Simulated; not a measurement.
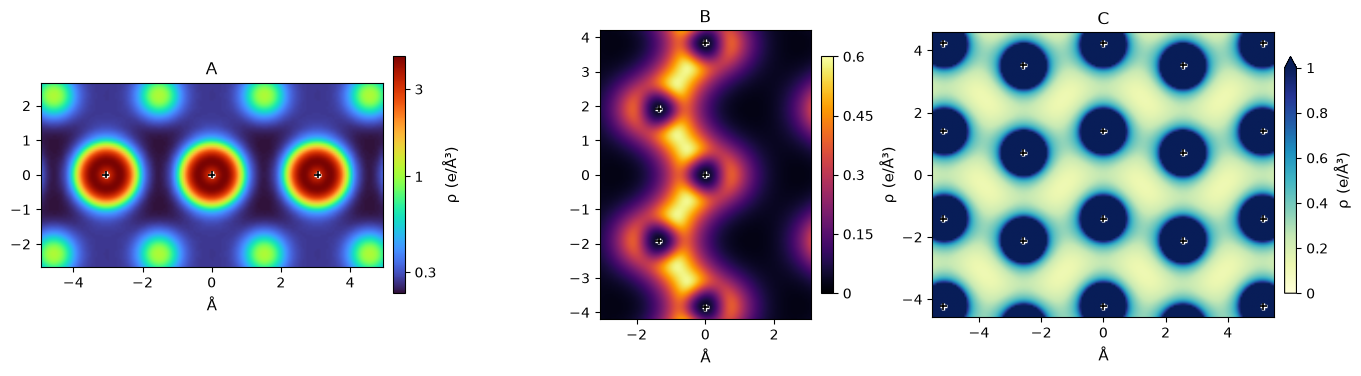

The valence charge density (pseudo) of 3 systems, each on a plane through atoms (crosses mark nuclei in the plane).

Level of theory: DFT r2SCAN, scalar-relativistic, plane waves, PAW.

System 1: Ge, the (100) plane of the conventional cell. Space group I4₁/amd; a cell that goes back to a database of computed crystals (as listed there, or changed since), not necessarily the ambient phase.

System 2: Ta, the (010) plane of the conventional cell. Space group P6₃/mmc; a cell that goes back to a database of computed crystals (as listed there, or changed since), not necessarily the ambient phase; computed pressure about −3 GPa in this cell.

```
Ta
1.0
     3.06183    0.00000    0.00000
    -1.53091    2.65162    0.00000
     0.00000    0.00000    4.63579
Ta
2
Direct
  0.66667 0.33333 0.75000
  0.33333 0.66667 0.25000
```

System 3: Si, the (011) plane of the conventional cell. Space group Fd-3m.

Q: Which map belongs to which system?

A: Panel A is system 2, Ta: the plane holds Ta. Ta–Ta (3.06 Å): ρ at the midpoint is about 0.24 e/Å³. Panel B is system 3, Si: the plane holds Si. Si–Si (2.36 Å): the density is about 0.58 e/Å³ at the midpoint. Panel C is system 1, Ge: the plane holds Ge. Ge–Ge (2.67 Å): ρ is about 0.34 e/Å³ halfway.

Wall-clock times with 2 atoms in the input: r2SCAN cell relaxation, 4.4 s on 2 threads of Intel Xeon 6975P-C (Granite Rapids); r2SCAN single point (2 runs), 54 to 59 s each on one thread of Intel Xeon at 2.5 GHz (Skylake/Cascade Lake). The times give a sense of scale, and aren't a controlled comparison. The hosts were shared, and the program was a development build.
